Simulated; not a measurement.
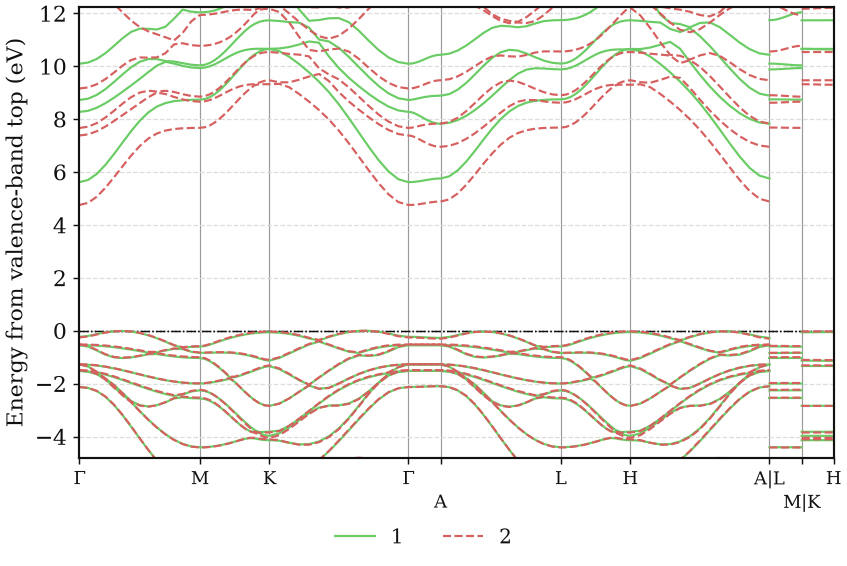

Band structures of Al₂O₃, space group P-6m2, 5 atoms in the cell (a = 2.884 Å, c = 9.337 Å (hexagonal axes)), by two methods on the same cell. Each is counted from its own valence-band top.

Which curve is which? The methods: r2SCAN, LDA.

Answer. 1 is r2SCAN; 2 is LDA. r2SCAN gives a gap of 5.62 eV along the path and LDA gives a gap of 4.76 eV along the path.

Settings. r2SCAN: built-in PAW, no spin polarisation, no spin-orbit coupling, 11×11×3 k mesh, 500 eV cutoff, Fermi-Dirac smearing of 0.05 eV. LDA: built-in PAW, no spin polarisation, no spin-orbit coupling, 11×11×3 k mesh, 420 eV cutoff, Fermi-Dirac smearing of 0.05 eV.

The cell is at −7 GPa in LDA and −5 GPa in r2SCAN. The PAW data sets were made with another functional. LDA, GGA and most meta-GGA functionals understate gaps. The usual form of Al2O3 is corundum.

Wall-clock times with 5 atoms in the input: LDA band structure, 10 s; r2SCAN band structure, 13 s. They ran on 2 threads of Arm Neoverse V2. The times give a sense of scale, and aren't a controlled comparison. The hosts were shared with other jobs. The program was a development build.
